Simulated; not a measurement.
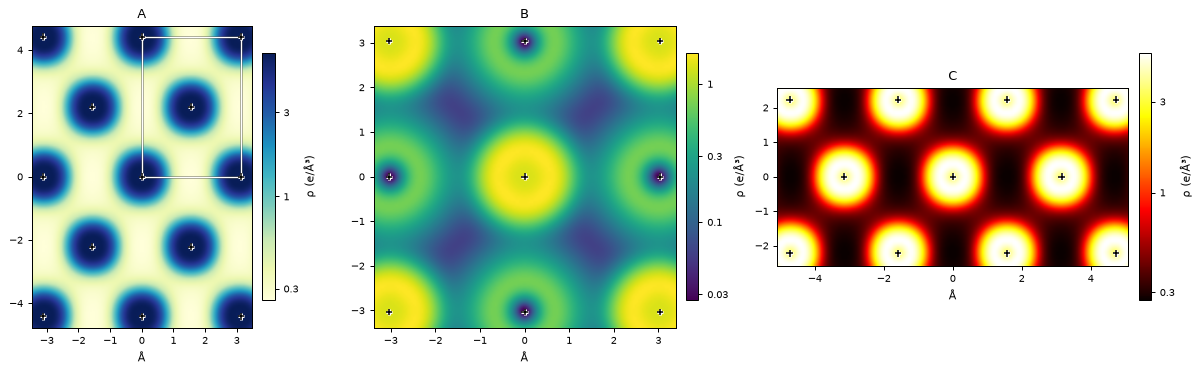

The valence pseudo-density of 3 systems, each on a plane through atoms (crosses mark nuclei in the plane).

These are results of DFT, r2SCAN, PAW with the program's default frozen-core files, scalar-relativistic; relaxation of cell and atoms, not measurements.

System 1: Mo, the (110) plane of the conventional cell. Space group Im-3m; computed pressure about 7 GPa in this cell; computed without spin polarisation.

```
Mo
1.0
     3.12529    0.00000    0.00000
     0.00000    3.12529    0.00000
     0.00000    0.00000    3.12529
Mo
2
Direct
  0.00000 0.00000 0.00000
  0.50000 0.50000 0.50000
```

System 2: LaP, the (001) plane of the conventional cell. Space group Fm-3m.

```xyz
8
Lattice="6.0707 0.0000 0.0000 0.0000 6.0707 0.0000 0.0000 0.0000 6.0707" Properties=species:S:1:pos:R:3 pbc="T T T"
La    0.0000    0.0000    0.0000
La    3.0354    3.0354    0.0000
La    3.0354    0.0000    3.0354
La    0.0000    3.0354    3.0354
P     3.0354    0.0000    0.0000
P     0.0000    3.0354    0.0000
P     0.0000    0.0000    3.0354
P     3.0354    3.0354    3.0354
```

System 3: W, the (110) plane of the conventional cell. Space group Im-3m; computed pressure about 4 GPa in this cell.

Which map belongs to which system?

Answer. Panel A is system 1, Mo: the plane holds Mo. Mo–Mo (2.71 Å): ρ at the midpoint is about 0.39 e/Å³. Panel B is system 2, LaP: the plane holds La and P. La–P (3.04 Å): ρ is about 0.23 e/Å³ halfway. Panel C is system 3, W: the plane holds W. W–W (2.73 Å): ρ at the midpoint is about 0.42 e/Å³.

Time and hardware: 3 timed runs behind this (r2SCAN relaxation) needed 20 to 31 s of wall time each, on one thread of Intel Xeon 6975P-C (Granite Rapids). Launch command of the longest: `dft run input.yaml --threads 1 --pin off --max-ram 2560MiB --backend cpu --events-out ev --progress --plain --runs-dir out`. The hosts were shared, and the program was a development build.
